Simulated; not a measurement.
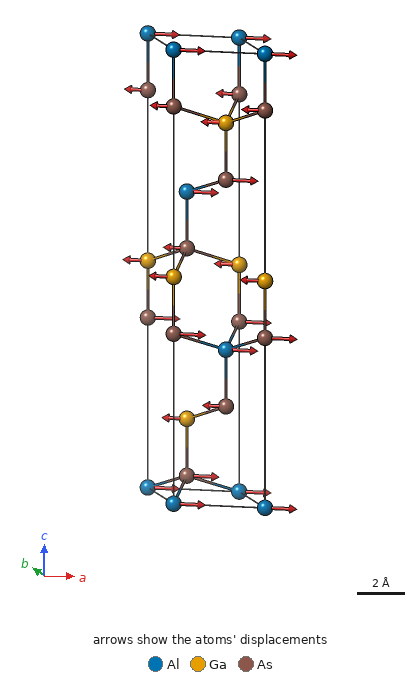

Phonons of crystalline AlGaAs$_{2}$, space group R3m (No. 160), at the zone centre. The optical levels lie at 66 (×2), 203, 233, 245 (×2), 344 (×2), 348 cm⁻¹. One mode is drawn. The red arrows are the displacements of the atoms (eigenvector over the root of the mass), of arbitrary overall length and sign. The picture is a ball-and-stick view of the conventional cell (3 times the calculation's cell), seen slightly off an axis. Lengths and directions refer to the drawn axes.

Method: DFT PBE, scalar-relativistic, plane waves, PAW. Settings: plane-wave cutoff 420 eV; k-point mesh 12 × 12 × 12; occupations gaussian; smearing width 0.05 eV; no spin polarisation.

Frequencies are those without the non-analytic (LO–TO) term.

### To which level does it belong?

The level at 66 cm⁻¹. This is the E mode (doubly degenerate; one member of the set is drawn), the lowest optical level, infrared- and Raman-active by symmetry. All motion is along a; it mainly bends the Al–As, As–Ga bonds; the kinetic energy is shared as As 63 %, Ga 22 %, Al 15 %.

Timing: the PBE phonon run behind this needed 4.7 min (wall time) on 2 threads of Intel Xeon Platinum 8488C (Sapphire Rapids), with a peak memory of 1.4 GiB. The host was shared, so the time is rough. The program was a development build.
